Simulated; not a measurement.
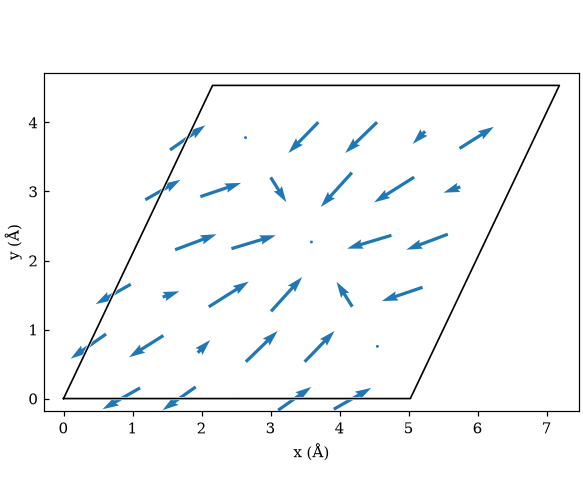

O on a TiAl₃(110) slab cut from the I4/mmm phase, its upper half relaxed before the scan (8 atoms of substrate and one adsorbate in a 1 × 1 cell). O is moved over the surface cell at a fixed height above a rigid substrate; the origin of the map has the adsorbate above Al8; the height is held at 3.00 Å. Places are given modulo a cell vector. The map is drawn in real space over the plane of the surface. The grid has 6 × 6 points; 13 points were computed and 23 follow by symmetry. The runs have no spin polarisation, so an open-shell adsorbate far from the surface lies too high. With one adsorbate in each 1 × 1 cell, its nearest image is 5.0 Å away, so neighbouring adsorbates interact. At a fixed height the lowest place need not be the adsorption site. Theory: DFT PBE+D3(BJ), scalar-relativistic, plane waves, PAW. Settings: cutoff 420 eV, k-mesh 6×6×1, gaussian smearing 0.1 eV, no spin polarisation.

Drawn: arrows along the force (downhill), their lengths compressed, the outline of one cell of the plane.

The arrows alone are given. Where are the wells?

Answer. The arrows converge at the top site over a surface Ti atom, (3/6, 3/6) of the cell vectors; the top site over a surface Al atom, (0/6, 0/6) of the cell vectors (0.144 eV up) (read from the interpolated surface).

The energy map of the same scan:

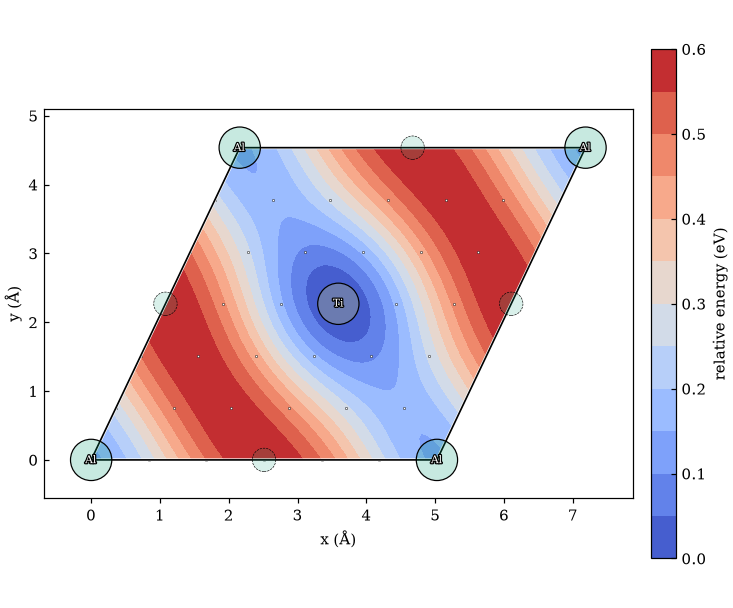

Energies are in eV, from the lowest grid point; between grid points the surface is interpolated.

PAW datasets: the set soft_1.

Cost: a run of the calculation behind this (9 atoms in its input) needed 10 min (wall time) on one thread of Arm Neoverse V2. The command was `dft run input.yaml --threads 1 --pin off --max-ram 3072MiB --backend cpu --events-out ev --progress --plain --runs-dir out`. The host was shared with other jobs. The program was a development build.
